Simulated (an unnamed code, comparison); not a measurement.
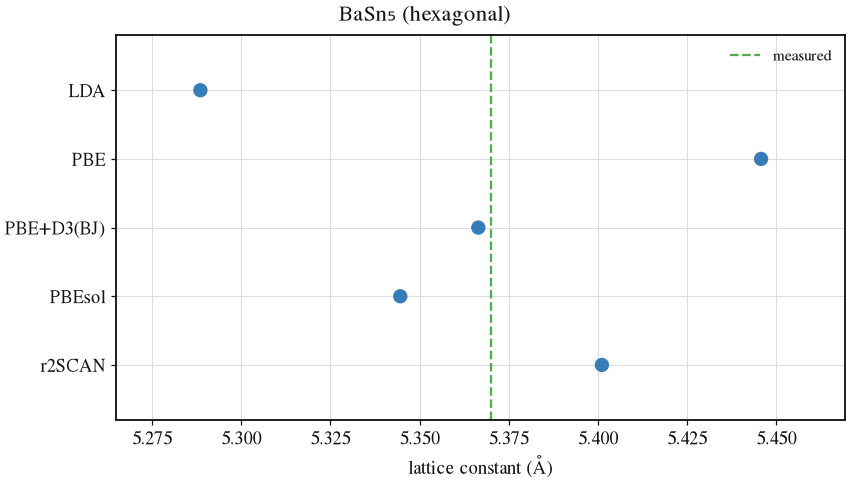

Method: density functional and related methods for the ideal system with static nuclei, beside a published experiment (unnamed code).

Figure. Lattice constant a (P6/mmm, standard setting) by several levels of theory beside the measured value for BaSn₅ (hexagonal), space group P6/mmm (No. 191).

The measurement: single-crystal X-ray diffraction; Sn self-flux grown single crystal.

Settings: LDA: 420 eV, k mesh 9×9×6, own relaxed cell; PBE: 420 eV, k mesh 9×9×6, own relaxed cell; PBE+D3(BJ): 420 eV, k mesh 9×9×6, own relaxed cell; PBEsol: 420 eV, k mesh 9×9×6, own relaxed cell; r2SCAN: 500 eV, k mesh 9×9×6, own relaxed cell.

The measured value is 5.37 Å. Nearest: PBE+D3(BJ). From nearest to farthest: PBE+D3(BJ) 5.366 (−0.1 %); PBEsol 5.345 (−0.5 %); r2SCAN 5.401 (+0.6 %); PBE 5.446 (+1.4 %); LDA 5.289 (−1.5 %) (values in Å). The measurement lies within the span of the levels: LDA falls short and PBE overshoots, the usual pattern of over- and underbinding.

Note: about the measurement and the calculation: same quantity of the same hexagonal phase; measured at room temperature, computed with static nuclei; runs made as convergence tests (coarser mesh, lower cutoff, thinner slab) are left out here.

Notes kept with the whole set of runs made for this paper; some concern runs or levels that aren't shown here:
- Warning in the output of PBE, cutoff lowered to 240 eV probe on 6×6×4, PBE, cutoff lowered to 240 eV relax on 9×9×6, PBE, cutoff lowered to 240 eV tightm on 9×9×6: Warning: basis.ecutwfc = 240 eV is below the records' recommended 420 eV, and the density's cutoff is lower with it unless basis.ecutrho_ratio is high enough to keep the records' density cutoff: compare with a run at a higher cutoff
- Cells, moduli and phonons were computed without spin-orbit coupling.
- The levels marked 'coarse k mesh' or 'cutoff lowered' are unconverged on purpose, to show what the saving costs.
- The runs used are flagged as follows: the cutoff lies below the one recommended for the datasets (PBE, cutoff lowered to 240 eV probe on 6×6×4, PBE, cutoff lowered to 240 eV relax on 9×9×6, PBE, cutoff lowered to 240 eV tightm on 9×9×6).
- The levels differ in their occupations: smearing of 0.15 eV for PBE, coarse k mesh, PBE, cutoff lowered to 240 eV, PBE, PBEsol, r2SCAN; smearing of 0.1 eV for LDA, PBE+D3(BJ).

Timing: 15 of the runs behind this (unnamed code; inputs of 6 atoms) needed 1.7 s to 2.6 min of wall time each (median 13 s), on 1 to 4 threads of various AMD EPYC and Arm Neoverse processors. Of these: PBEsol single point, 1.7 s on 4 threads; PBE single point (2 runs), 1.9 to 3.7 s each on one thread; PBEsol cell relaxation (2 runs), 10 to 13 s each on 4 threads; PBE cell relaxation (5 runs), 5.2 to 85 s each on 1 to 4 threads; LDA cell relaxation, 2.4 min on 2 threads; PBE+D3(BJ) cell relaxation, 2.6 min on 2 threads. The times give a sense of scale, and aren't a controlled comparison. The hosts were shared, so the times are rough. The unnamed code was a development build.
